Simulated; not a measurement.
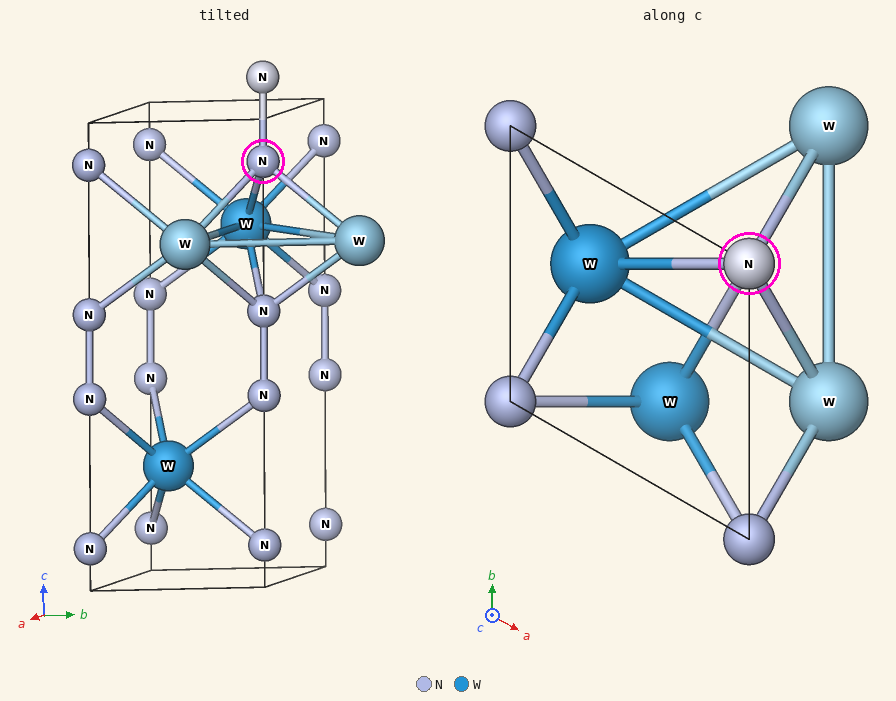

Structure drawing (ball-and-stick), viewed slightly off an axis and along the c axis. One unit cell is framed, with atoms on its boundary repeated. The neighbours of the ringed atom that lie outside the box are added in fainter colours.

Give the chemical formula.

WN2. The cell holds 2 W, 4 N, counting shared atoms by their share.

One atom is circled. What is it, and what surrounds it?

It is a nitrogen atom, bonded to three W and one N.

How far does the bonding extend?

The bonds build a three-dimensional framework.

The structure was taken from a structure listed in the Materials Project. The cell was then strained or its atoms displaced on purpose. A calculation with the program used it as input.

Cost: the PBEsol single point behind this (6 atoms in its input) took 10 s of wall time on one thread of Intel Xeon Platinum 8375C (Ice Lake), with a peak memory of 0.52 GiB. The host was shared, and the program was a development build.
